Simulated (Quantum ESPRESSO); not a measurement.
**A series of single points on Al₂O₃**

System: Al₂O₃ (P-3m1, 5 atoms in the cell).
Method: Kohn-Sham DFT of a periodic cell, PBE, SSSP 1.3 efficiency PBE, no spin polarisation (Quantum ESPRESSO 7.5).

The 7 runs differ only in the geometry, by an even scaling of the cell at fixed fractional positions. The structure derives from a Materials Project entry.

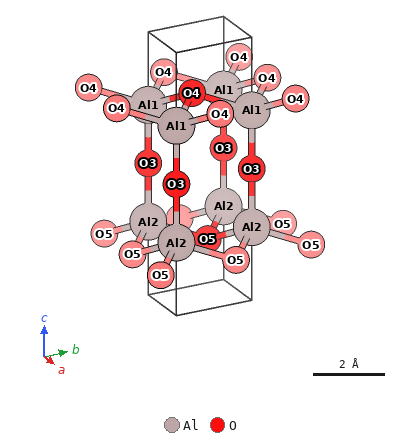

Figure 1. The structure of run 4 (ball-and-stick view of the cell of the calculation, seen slightly off an axis; neighbours outside the cell are drawn fainter; atoms are numbered from 1 in the order of the input).

## The input of run 4
```
&CONTROL
  calculation = 'scf'
  prefix = 'pwscf'
  outdir = './tmp'
  pseudo_dir = './pseudo'
  tprnfor = .true.
  tstress = .true.
  disk_io = 'low'
/
&SYSTEM
  ibrav = 0
  celldm(1) = 8
  nat = 5
  ntyp = 2
  ecutwfc = 55
  ecutrho = 440
  nbnd = 19
  occupations = 'smearing'
  smearing = 'fd'
  degauss = 0.00367493
/
&ELECTRONS
  conv_thr = 1d-09
  electron_maxstep = 120
  mixing_beta = 0.5
/
ATOMIC_SPECIES
Al    26.9815 Al.pbe-n-kjpaw_psl.1.0.0.UPF
O     15.9990 O.pbe-n-kjpaw_psl.0.1.UPF
CELL_PARAMETERS alat
  0.7127769492499   0.0000000000000   0.0000000000000
 -0.3563884746249   0.6172829452871   0.0000000000000
  0.0000000000000   0.0000000000000   1.7892484422360
ATOMIC_POSITIONS crystal
Al     0.0000000000    0.0000000000    0.7220490000
Al     0.0000000000    0.0000000000    0.2779510000
O      0.0000000000    0.0000000000    0.5000000000
O      0.6666666667    0.3333333333    0.8005460000
O      0.3333333333    0.6666666667    0.1994540000
K_POINTS automatic
10 10 4 0 0 0
```

## File pp_density.in of run 4
```
&INPUTPP
  prefix = 'pwscf'
  outdir = './tmp'
  filplot = 'density.dat'
  plot_num = 0
/
&PLOT
  nfile = 1
  filepp(1) = 'density.dat'
  iflag = 3
  output_format = 6
  fileout = 'density.cube'
/
```

## File pp_potential.in of run 4
```
&INPUTPP
  prefix = 'pwscf'
  outdir = './tmp'
  filplot = 'potential.dat'
  plot_num = 11
/
&PLOT
  nfile = 1
  filepp(1) = 'potential.dat'
  iflag = 3
  output_format = 6
  fileout = 'potential.cube'
/
```

Command:
```bash
OMP_NUM_THREADS=1 mpirun -n 2 pw.x -nk 2 -in pw.in > pw.out
OMP_NUM_THREADS=1 mpirun -n 1 pp.x -in pp_density.in > pp_density.out
OMP_NUM_THREADS=1 mpirun -n 1 pp.x -in pp_potential.in > pp_potential.out
```

Lattice vectors (Å) and fractional positions of run 4:
```
   3.017483    0.000000    0.000000
  -1.508741    2.613217    0.000000
   0.000000    0.000000    7.574636
Al  0.000000  0.000000  0.722049
Al  0.000000  0.000000  0.277951
O   0.000000  0.000000  0.500000
O   0.666667  0.333333  0.800546
O   0.333333  0.666667  0.199454
```

Run 2 has the same physical settings and fractional positions; its lattice vectors (Å) are:
```
   2.976701    0.000000    0.000000
  -1.488350    2.577898    0.000000
   0.000000    0.000000    7.472264
```

## Results, with one run withheld

| run | volume per atom (Å³) | free energy per atom, from the lowest run given (meV) | pressure (GPa) | gap on the mesh (eV) |
| --- | --- | --- | --- | --- |
| 1 | 11.229 | 25.53 | 11.56 | 2.76 |
| 2 | 11.468 | ? | ? | ? |
| 3 | 11.707 | 2.89 | 3.51 | 2.46 |
| 4 | 11.946 | 0.00 | 0.06 | 2.31 |
| 5 | 12.185 | 2.01 | −3.06 | 2.17 |
| 6 | 12.424 | 8.45 | −5.88 | 2.03 |
| 7 | 12.662 | 18.90 | −8.43 | 1.90 |

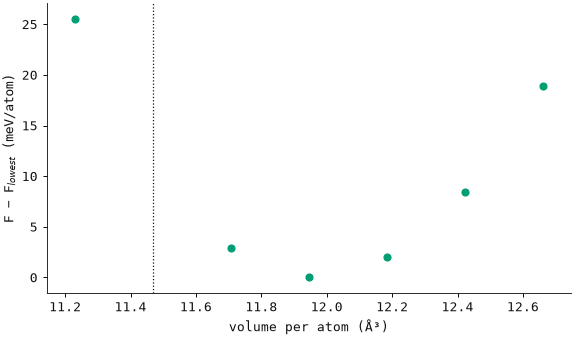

Figure 2. Free energy per atom of the runs given; the dotted line marks run 2.

Estimate the energy of run 2 from the others.

A cubic polynomial in V^(−2/3) (the Birch–Murnaghan form), fitted to the 6 runs given, misses them by at most 0.01 meV per atom. With x = V^(−2/3) − 0.19068 Å⁻², it reads F = 0.071461 − 368.01 x + 3.7566e+05 x² − 48493 x³ (meV per atom). At run 2 it gives 11.22 meV per atom, and the run itself gives 11.21. The slope of the fit gives a pressure −dF/dV of 7.52 GPa there, and the run prints 7.33 GPa. The two needn't agree exactly: the fit is approximate, and the printed stress carries an error of its own. The fit has its minimum at 11.964 Å³ per atom, where V d²F/dV² gives 163 GPa. Cell shape and fractional positions are held, so this is the stiffness under even scaling; the relaxed bulk modulus wasn't computed and can be far lower in a crystal of layers, chains or molecules like this one. The gap on the mesh goes, without turning, from 2.76 eV in run 1 to 1.90 eV in run 7; run 2 has 2.61 eV. These are gaps of this functional on this mesh, which can miss the band edges; they aren't the measured gap.

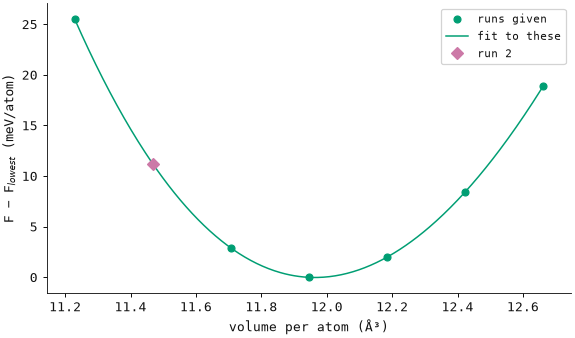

Figure 3. The fit and the withheld run.

## Some lines of the output (run 2)
```
[...]
     total energy              =    -204.14050231 Ry
     total energy              =    -204.54371002 Ry
     total energy              =    -204.57288277 Ry
     total energy              =    -204.57444788 Ry
     total energy              =    -204.57464163 Ry
     total energy              =    -204.57482060 Ry
     total energy              =    -204.57483473 Ry
     total energy              =    -204.57483500 Ry
     total energy              =    -204.57483505 Ry
     the Fermi energy is     6.8679 ev
!    total energy              =    -204.57483505 Ry
     The total energy is F=E-TS. E is the sum of the following terms:
     Computing stress (Cartesian axis) and pressure
          total   stress  (Ry/bohr**3)                   (kbar)     P=       73.26
```

Cost: 7 timed runs behind this (PBE single point; inputs of 5 atoms) took 39 to 52 s of wall time each (median 43 s), on 2 MPI ranks of Intel Xeon Platinum 8259CL (Skylake/Cascade Lake). The hosts were shared with other jobs, which can slow a run.
